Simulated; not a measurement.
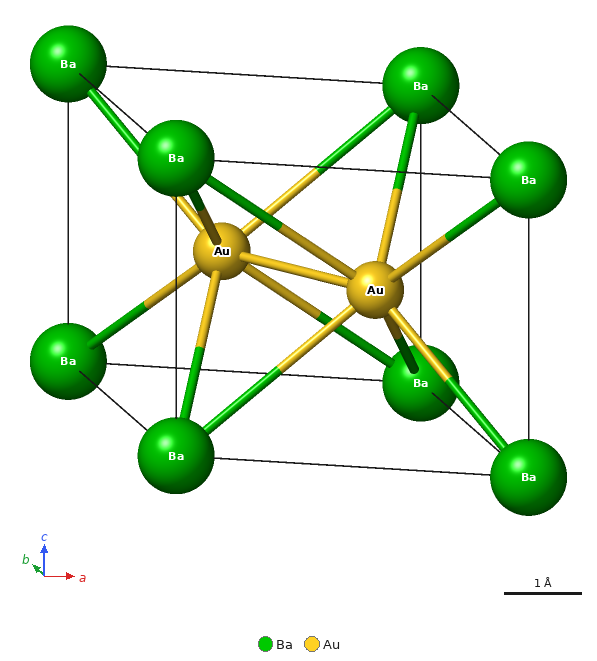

Normal modes of crystalline BaAu2, at the zone centre. A ball-and-stick model of the cell of the calculation, seen slightly off an axis.

The calculation used DFT LDA, scalar-relativistic, plane waves, PAW.

Input file:
```yaml
crystal:
  lattice:
    - [4.7288611323, 0.0, 0.0]
    - [-2.3644305662, 4.0953138715, 0.0]
    - [0.0, 0.0, 4.0478727512]
  atoms:
    - { symbol: Ba, position: [0.0, 0.0, 0.0] }
    - { symbol: Au, position: [0.3333333333, 0.6666666667, 0.5] }
    - { symbol: Au, position: [0.6666666667, 0.3333333333, 0.5] }
basis:
  ecutwfc: 420
kpoints:
  mp_grid: { grid: [12, 12, 10] }
hamiltonian:
  xc: lda
scf:
  occupations: { method: fermi_dirac, width: 0.15 }
output:
  eigenvalues: true
phonons:
  method: dfpt
  eigenvectors: true
```

Run as
```bash
dft run input.yaml --threads 1 --pin off --max-ram 3072MiB --backend cpu --events-out ev --progress --plain --runs-dir out
```

The frequencies depend somewhat on the k-mesh and the smearing.

Q: Give the spectrum at this point.

A: The calculation's cell holds 3 atoms, so there are 6 optical modes, in 4 levels. The optical modes span B₁g + E₁u + A₂u + E₂g. No level is unstable.

```csv
level,symmetry,frequency (cm⁻¹),activity
1,B₁g,48,silent
2,E₁u,87,infrared-active
3,A₂u,90,infrared-active
4,E₂g,120,Raman-active
```

In this calculation the crystal has no gap, so free carriers would screen its infrared response.

The displacement patterns (one member of each degenerate set):

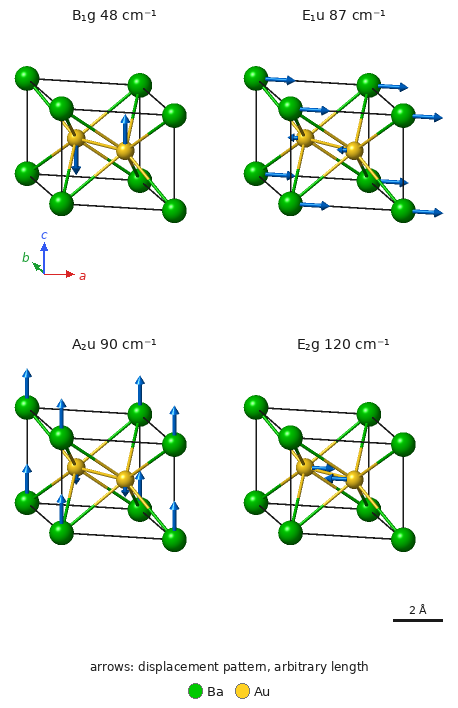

Timing: a run of the LDA phonon calculation behind this took 3.9 min of wall time on one thread of Arm Neoverse V2, with a peak memory of 1.7 GiB. The host was shared with other jobs. The program was a development build.
